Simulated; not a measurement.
Run report: Ga8N7 (charge +2), geometry relaxation (part 2 of 2)

The same run, continued: Ga8N7 (defect cell, 15 atoms in the cell, total charge +2); DFT PBE, scalar-relativistic, plane waves, PAW, spin-polarised; cutoff 420 eV, 4×4×4 k-mesh, Gaussian smearing of 0.01 eV, collinear spins. The structure derives from a Materials Project entry. It belongs to a series of runs on one base structure; here: N vacancy (site b), charge +2, atoms relaxed at the host's cell, started again with a moment of 3 μB.

Geometry of the input (Å; fractional positions):
```
0.0000  0.0000  5.2432
3.2184  5.5744  0.0000
-6.4367  -0.0000  0.0000
Ga 0.4380  0.1667  0.3333
Ga 0.5018  0.1602  0.8301
Ga 0.5018  0.6699  0.3398
Ga 0.5018  0.6699  0.8301
Ga 1.0092  0.3466  0.6933
Ga 1.0092  0.3466  0.1534
Ga 1.0091  0.8333  0.6667
Ga 1.0092  0.8067  0.1534
N  0.8758  0.1629  0.8315
N  0.8758  0.6685  0.3371
N  0.8758  0.6685  0.8315
N  0.3792  0.3353  0.6707
N  0.3792  0.3353  0.1647
N  0.3791  0.8333  0.6667
N  0.3792  0.8293  0.1647
```

Output, continued
```
  k-point 0 ↑: bands = ["-7.0075", "-6.3623", "-6.3475", "-6.3475", "-6.1812", "-6.1812", "-5.8773", "-4.9624", "-4.9269", "-4.9269", "-4.8852", "-4.8695", "-4.8695", "-4.8364", "-4.8364", "-4.8050", "-4.7697", "-4.7694", "-4.7694", "-4.7313", "-4.6953", "-4.6953", "-4.4705", "-4.4639", "-4.4639", "-4.4287", "-4.4287", "-4.1516", "-4.1516", "-4.1318", "-4.0709", "-4.0674", "-4.0674", "-4.0575", "-4.0103", "-4.0103", "-3.9964", "-3.9964", "-3.9261", "-3.9261", "-3.9134", "-3.0950", "-3.0950", "-3.0604", "-2.6152", "-2.6152", "-2.5289", "2.0695", "2.1297", "2.8985", "2.8985", "3.2349", "4.0713", "4.0713", "4.7288", "4.7288", "5.5988", "6.1162", "6.3625", "6.3625", "6.8532", "6.8532", "7.4738", "7.5789", "7.5789", "7.7835", "8.1479", "8.5211", "8.5211", "11.2790", "12.2080", "12.9654", "12.9654", "13.1094", "13.9359", "14.1655", "14.1655", "15.0330", "15.0330", "15.6211", "15.7433", "15.7433", "17.3360", "18.4356", "18.4744"]
  k-point 1 ↑: bands = ["-6.8942", "-6.4132", "-6.3437", "-6.3323", "-6.1989", "-6.1825", "-5.8845", "-4.9545", "-4.9302", "-4.9200", "-4.9004", "-4.8712", "-4.8498", "-4.8404", "-4.8266", "-4.8138", "-4.7905", "-4.7522", "-4.7489", "-4.7406", "-4.6931", "-4.6813", "-4.5088", "-4.4715", "-4.4473", "-4.4190", "-4.4051", "-4.1514", "-4.1471", "-4.1234", "-4.0891", "-4.0738", "-4.0682", "-4.0470", "-4.0213", "-4.0117", "-4.0005", "-3.9957", "-3.9392", "-3.9345", "-3.9259", "-3.4970", "-3.1856", "-3.0444", "-2.6876", "-2.5008", "-2.3375", "2.2894", "2.4934", "3.1190", "3.1376", "3.4057", "4.1370", "4.2755", "4.5242", "4.7354", "5.5072", "5.6954", "5.8701", "6.4904", "6.7613", "6.8497", "7.0945", "7.2542", "7.3183", "7.6283", "8.0368", "8.4010", "8.6821", "11.8008", "12.0097", "12.7573", "12.7766", "13.8369", "14.1519", "14.7137", "15.0478", "15.1727", "15.1925", "15.7422", "15.9805", "16.1206", "17.1341", "17.7431", "18.1403"]
  k-point 2 ↑: bands = ["-6.6822", "-6.5758", "-6.3397", "-6.2924", "-6.2277", "-6.1840", "-5.8918", "-4.9505", "-4.9320", "-4.9138", "-4.9030", "-4.8713", "-4.8543", "-4.8284", "-4.8162", "-4.8129", "-4.8013", "-4.7616", "-4.7504", "-4.7383", "-4.6899", "-4.6433", "-4.5338", "-4.4801", "-4.4321", "-4.4084", "-4.3879", "-4.1404", "-4.1329", "-4.1134", "-4.1117", "-4.0771", "-4.0696", "-4.0280", "-4.0141", "-4.0052", "-3.9966", "-3.9931", "-3.9642", "-3.9485", "-3.9260", "-3.8861", "-3.2481", "-3.0302", "-2.6733", "-2.4141", "-2.3177", "2.6652", "2.8617", "3.2232", "3.4202", "3.4462", "4.4383", "4.5365", "4.9169", "4.9342", "5.0714", "5.1383", "5.4711", "5.6619", "6.4669", "6.6630", "6.7472", "6.9567", "7.4455", "7.5014", "8.0973", "8.3014", "9.6088", "10.7227", "12.3885", "12.6378", "13.4094", "13.9452", "14.4588", "14.9750", "15.1116", "15.6231", "16.0951", "16.1463", "16.5091", "16.7199", "16.9405", "17.2288", "17.5538"]
  k-point 12 ↓: bands = ["-6.4254", "-6.4187", "-6.3192", "-6.2859", "-6.2424", "-6.2020", "-5.8812", "-4.9500", "-4.9348", "-4.9169", "-4.8858", "-4.8511", "-4.8495", "-4.8400", "-4.8284", "-4.8199", "-4.7984", "-4.7775", "-4.7497", "-4.7426", "-4.6977", "-4.6404", "-4.5508", "-4.4734", "-4.4340", "-4.3486", "-4.2774", "-4.1478", "-4.1439", "-4.1293", "-4.1196", "-4.1069", "-4.0468", "-4.0229", "-4.0186", "-4.0018", "-3.9974", "-3.9812", "-3.9633", "-3.9513", "-3.7457", "-3.6669", "-3.3703", "-3.3449", "-3.2144", "-2.9266", "-2.5225", "2.6166", "2.7853", "3.0892", "3.6047", "3.7523", "3.9426", "4.4897", "4.8759", "5.0570", "5.6443", "6.4140", "6.4556", "6.6733", "6.7340", "6.9256", "6.9964", "7.0532", "7.0874", "7.1997", "7.2913", "7.5446", "9.4649", "11.7231", "12.0888", "12.5115", "13.5928", "14.4374", "14.4890", "14.7854", "14.8897", "15.4604", "15.9732", "16.0362", "16.4453", "16.5843", "16.6558", "16.8018", "16.9091"]
--- Relaxed structure (2 steps of the walk, 2 accepted, 0 SCFs on fresh bases) ---
  F+E_penalty+E_count = -32976.15564970 eV   max|allowed force component| = 4.070e-3 eV/Å
  atoms:
    - { symbol: Ga, position: [0.43804212860000014, 0.1666666666666667, 0.3333333333333335] }
    - { symbol: Ga, position: [0.5017633749, 0.16018785966666668, 0.8300939298333332] }
    - { symbol: Ga, position: [0.5017633749, 0.6699060701666669, 0.33981214033333346] }
    - { symbol: Ga, position: [0.5017633749, 0.6699060701666668, 0.8300939298333333] }
    - { symbol: Ga, position: [1.0092489263000002, 0.3466331501666667, 0.6932663003333334] }
    - { symbol: Ga, position: [1.0092489263000002, 0.3466331501666667, 0.15336684983333335] }
    - { symbol: Ga, position: [1.0090591010000003, 0.8333333333333336, 0.6666666666666667] }
    - { symbol: Ga, position: [1.0092489263000002, 0.8067336996666666, 0.1533668498333333] }
    - { symbol: N, position: [0.8757854466000001, 0.16290974940000003, 0.8314548747000001] }
    - { symbol: N, position: [0.8757854466000001, 0.6685451253000001, 0.3370902506000001] }
    - { symbol: N, position: [0.8757854466000001, 0.6685451253000001, 0.8314548747000001] }
    - { symbol: N, position: [0.37917617510000007, 0.33532583230000007, 0.6706516646000001] }
    - { symbol: N, position: [0.37917617510000007, 0.33532583230000007, 0.16467416770000004] }
    - { symbol: N, position: [0.37911186500000005, 0.8333333333333336, 0.6666666666666667] }
    - { symbol: N, position: [0.37917617510000007, 0.8293483354000001, 0.1646741677] }
--- Löwdin populations: 15 sites ---
  site symbol       q [e]    m [muB]
     0     Ga     12.1593     0.0195
     1     Ga     12.1200     0.0003
     2     Ga     12.1200     0.0003
     3     Ga     12.1200     0.0003
     4     Ga     12.1979     0.0227
     5     Ga     12.1979     0.0227
     6     Ga     12.1149    -0.0001
     7     Ga     12.1979     0.0227
     8      N      5.6342     0.0026
     9      N      5.6342     0.0026
    10      N      5.6342     0.0026
    11      N      5.6459     0.0091
    12      N      5.6459     0.0091
    13      N      5.6717    -0.0002
    14      N      5.6459     0.0091
  spilling = 0.001899 (of n_electrons = 137.000000)
```

File populations.tsv
```
# site	symbol	l	j	q_up	q_dn
# orbitals = lowdin
# n_electrons = 137.000000
# spilling = 0.001899
0	Ga	0_4S	-	0.431125	0.429203
0	Ga	1_4P	-	0.670914	0.653292
0	Ga	2_3D	-	4.987338	4.987388
1	Ga	0_4S	-	0.400625	0.400455
1	Ga	1_4P	-	0.670422	0.670311
1	Ga	2_3D	-	4.989134	4.989095
2	Ga	0_4S	-	0.400625	0.400455
2	Ga	1_4P	-	0.670422	0.670311
2	Ga	2_3D	-	4.989134	4.989095
3	Ga	0_4S	-	0.400625	0.400455
3	Ga	1_4P	-	0.670422	0.670311
3	Ga	2_3D	-	4.989134	4.989095
4	Ga	0_4S	-	0.445084	0.443342
4	Ga	1_4P	-	0.676939	0.656128
4	Ga	2_3D	-	4.988279	4.988127
5	Ga	0_4S	-	0.445084	0.443342
5	Ga	1_4P	-	0.676939	0.656128
5	Ga	2_3D	-	4.988279	4.988127
6	Ga	0_4S	-	0.398368	0.398260
6	Ga	1_4P	-	0.669767	0.669933
6	Ga	2_3D	-	4.989291	4.989300
7	Ga	0_4S	-	0.445084	0.443342
7	Ga	1_4P	-	0.676939	0.656128
7	Ga	2_3D	-	4.988279	4.988127
8	N	0_2S	-	0.708371	0.708405
8	N	1_2P	-	2.110011	2.107381
9	N	0_2S	-	0.708371	0.708405
9	N	1_2P	-	2.110011	2.107381
10	N	0_2S	-	0.708371	0.708405
10	N	1_2P	-	2.110011	2.107381
11	N	0_2S	-	0.708720	0.708507
11	N	1_2P	-	2.118746	2.109899
12	N	0_2S	-	0.708720	0.708507
12	N	1_2P	-	2.118746	2.109899
13	N	0_2S	-	0.695109	0.695170
13	N	1_2P	-	2.140675	2.140782
14	N	0_2S	-	0.708720	0.708507
14	N	1_2P	-	2.118746	2.109899
```

Trajectory as extended XYZ (Å, eV, eV/Å), 2 frames, from step=1 to step=2
```
15
Lattice="0.0000 0.0000 5.2432 3.2184 5.5744 0.0000 -6.4367 -0.0000 0.0000" Properties=species:S:1:pos:R:3:forces:R:3 step=1 energy=-32976.15565
Ga   -1.6092    0.9291    2.2967    0.0000   0.0000   0.0027
Ga   -4.8276    0.8929    2.6308    0.0000  -0.0005   0.0019
Ga   -0.0313    3.7343    2.6308   -0.0005   0.0003   0.0019
Ga   -3.1871    3.7343    2.6308    0.0005   0.0003   0.0019
Ga   -3.3468    1.9323    5.2917   -0.0022   0.0013  -0.0041
Ga    0.1284    1.9323    5.2917    0.0022   0.0013  -0.0041
Ga   -1.6092    4.6453    5.2907    0.0000   0.0000  -0.0032
Ga    1.6092    4.4970    5.2917    0.0000  -0.0025  -0.0041
N    -4.8276    0.9081    4.5919    0.0000  -0.0005   0.0029
N    -0.0181    3.7267    4.5919   -0.0004   0.0002   0.0029
N    -3.2002    3.7267    4.5919    0.0004   0.0002   0.0029
N    -3.2376    1.8692    1.9881    0.0008  -0.0005   0.0000
N     0.0192    1.8692    1.9881   -0.0008  -0.0005   0.0000
N    -1.6092    4.6453    1.9877    0.0000   0.0000  -0.0019
N     1.6092    4.6231    1.9881    0.0000   0.0009   0.0000
15
Lattice="0.0000 0.0000 5.2432 3.2184 5.5744 0.0000 -6.4367 -0.0000 0.0000" Properties=species:S:1:pos:R:3:forces:R:3 step=2 energy=-32976.15565
Ga   -1.6092    0.9291    2.2967    0.0000   0.0000   0.0028
Ga   -4.8276    0.8929    2.6308    0.0000  -0.0007   0.0018
Ga   -0.0313    3.7343    2.6308   -0.0006   0.0004   0.0018
Ga   -3.1871    3.7343    2.6308    0.0006   0.0004   0.0018
Ga   -3.3468    1.9323    5.2917   -0.0020   0.0012  -0.0041
Ga    0.1284    1.9323    5.2917    0.0020   0.0012  -0.0041
Ga   -1.6092    4.6453    5.2907    0.0000   0.0000  -0.0030
Ga    1.6092    4.4970    5.2917    0.0000  -0.0023  -0.0041
N    -4.8276    0.9081    4.5919    0.0000  -0.0006   0.0029
N    -0.0181    3.7267    4.5919   -0.0005   0.0003   0.0029
N    -3.2002    3.7267    4.5919    0.0005   0.0003   0.0029
N    -3.2376    1.8692    1.9881    0.0008  -0.0005   0.0000
N     0.0192    1.8692    1.9881   -0.0008  -0.0005   0.0000
N    -1.6092    4.6453    1.9877    0.0000   0.0000  -0.0019
N     1.6092    4.6231    1.9881    0.0000   0.0009   0.0000
```

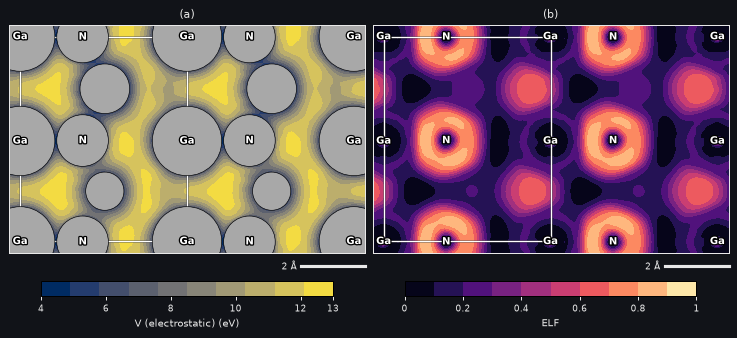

(a) electrostatic potential (local pseudopotential plus Hartree) felt by an electron; (b) ELF on the (010) plane of the calculation cell. Grey discs, where drawn, cover atomic cores. Ga–N (1.96 Å): the ELF is about 0.45 at the midpoint. Outside the cores the potential energy rises away from the atoms and is highest about 1.8 Å from the nearest atoms; outside the discs it spans about 9 eV, and its zero is arbitrary. In a PAW calculation such maps are meaningful between the atoms, not at the nuclei.

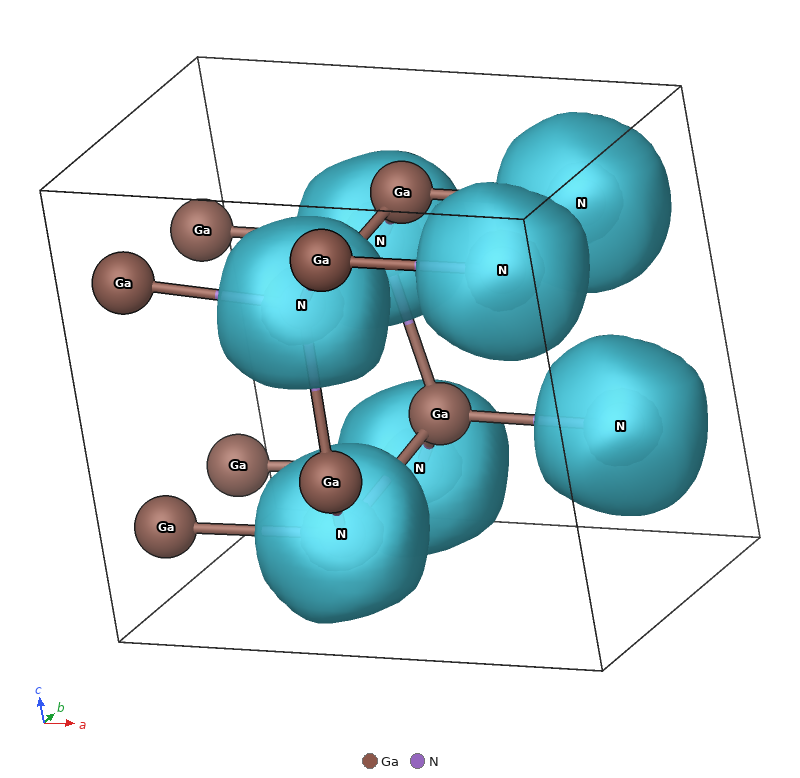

Isosurface of the electron localisation function at 0.65 (cyan), seen slightly off an axis. Only the valence region is drawn (cores and ρ < 0.01 e/Å³ removed). Sticks mark near contacts. The outline is the calculation cell. Along the contacts the grid gives the following. Ga–N (1.91 Å): the ELF is about 0.50 at the midpoint. Ga–N (1.96 Å): the ELF is about 0.45 at the midpoint.

Key numbers

| quantity | value |
| --- | --- |
| outcome | converged |
| electrons treated | 137 |
| free energy | −32976.1556 eV |
| Fermi energy | 9.398 eV |
| gap on the k-point mesh | none (metallic) |
| net moment of the cell | 0.12 μB |
| integrated absolute moment | 0.13 μB |
| final volume | 188.13 Å³ |
| largest force (length of the vector) at the end | 0.005 eV/Å |
| wall time | 16 s (CPU time 60 s) |
| peak memory | 0.86 GiB |

Notes

The program warns: starting moments were lost or changed. The cell is charged and computed with a neutralising background, so its energy and pressure depend on the cell and aren't those of a real crystal.

Hardware used: 4 threads of Intel Xeon 6975P-C (Granite Rapids). The machine was shared with other jobs. The program was a development build.
